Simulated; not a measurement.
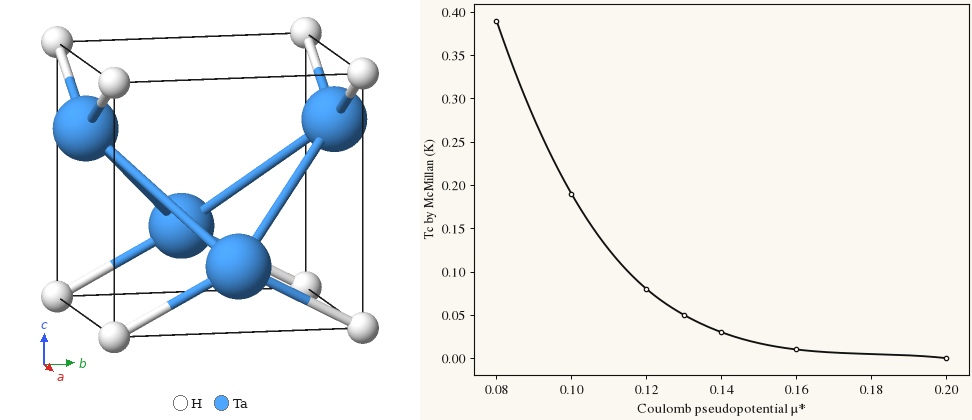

The plot gives the computed Tc by McMillan against Coulomb pseudopotential μ* for Ta₂H, space group P-4m2 (No. 115). The cell is drawn beside the plot.

Starting cell:
```xyz
3
Lattice="3.3492 0.0000 0.0000 0.0000 3.3492 0.0000 0.0000 0.0000 3.3848" Properties=species:S:1:pos:R:3 pbc="T T T"
H     0.0000    0.0000    0.0000
Ta    1.6746    0.0000    2.5065
Ta    0.0000    1.6746    0.8783
```

How it was computed, with an electronic-structure code: plane-wave density functional theory, PAW datasets, Methfessel-Paxton smearing 0.2 eV: electron-phonon coupling from a displaced supercell and closed forms of the transition temperature against the Coulomb pseudopotential; spin fluctuations left out. Level: PBEsol, no spin polarisation.

```tsv
setting	value
PAW set	soft_2
wave cutoff	420 eV
k mesh	10×10×10
supercell	(2, 2, 2)
fine mesh	20×20×20
```

From this curve and the settings, what does the calculation give for the Tc by Allen–Dynes at the same points?

The Tc by Allen–Dynes falls from 0.39 K at Coulomb pseudopotential μ* 0.08 to 0.00 K at 0.20.

| Coulomb pseudopotential μ* | Tc by Allen–Dynes (K) |
| --- | --- |
| 0.08 | 0.39 |
| 0.10 | 0.20 |
| 0.12 | 0.08 |
| 0.13 | 0.05 |
| 0.14 | 0.03 |
| 0.16 | 0.01 |
| 0.20 | 0.00 |

Caveats: no spin-orbit coupling, which matters for these elements; not converged in the fine mesh; small supercell, couplings not converged in it.

Timing: the PBEsol phonon run behind this took 4.9 min (wall time) on 8 threads of Arm Neoverse N1, with a peak memory of 3.5 GiB. Launch command: `dft run input.yaml --threads 8 --pin off --max-ram 15360MiB --backend cpu --events-out ev --progress --plain --runs-dir out`. The host was shared, so the time is rough. The program was a development build.
